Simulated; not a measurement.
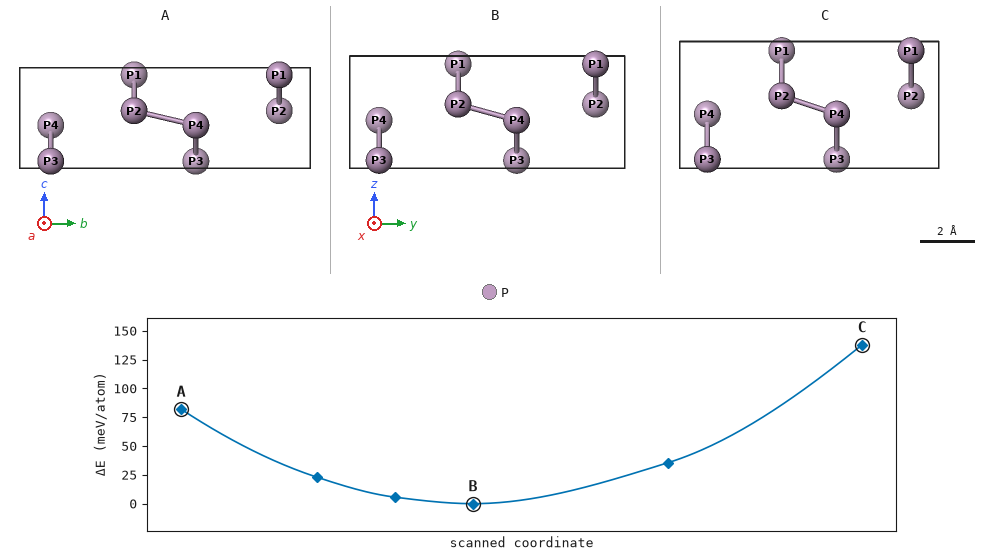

Frames of a one-coordinate scan of a crystal of P (Cmce). x, y and z are the Cartesian axes of the input. A ball-and-stick model of the conventional cell (2 times the calculation's cell), repeated 1 × 1 × 1 with one cell outlined, seen along the a axis. Lengths and directions refer to the drawn axes.

Method: DFT PBE+D3(BJ), scalar-relativistic, plane waves, PAW. Set-up: plane-wave cutoff 420 eV; k-point mesh 16 × 16 × 12; occupations gaussian; smearing width 0.15 eV; no spin polarisation. Energies (free energies at the smearing named) are counted from the relaxed crystal.

> Which coordinate changes from frame to frame?

The ratio of the cell's length along z to its lengths across, counted as 1 for the reference, is changed at fixed volume (a c/a path), with the atoms kept at their fractional coordinates. In the frames the relative ratio is 0.85 (A), 1.00 (B), 1.20 (C). The lowest computed point lies at the relative ratio 1.00 (0.0 meV/atom). At the ends of the scan the energy is 82.1 meV/atom (0.85) and 137.9 meV/atom (1.20). The distortion keeps the space group Cmce. At the relative ratio 1.20 the cell of the drawing goes a 3.323 → 3.127 Å, b 10.192 → 9.591 Å, c 4.167 → 4.705 Å.

Run times: 6 of the runs behind this (PBE+D3(BJ) single point; inputs of 4 atoms) needed 13 to 19 s of wall time each (median 16 s), on one thread of Intel Xeon 6975P-C (Granite Rapids). Launch command: `dft run input.yaml --threads 1 --pin off --max-ram 2560MiB --backend cpu --events-out ev --progress --plain --runs-dir out`. The hosts were shared, so the times are rough. The program was a development build.
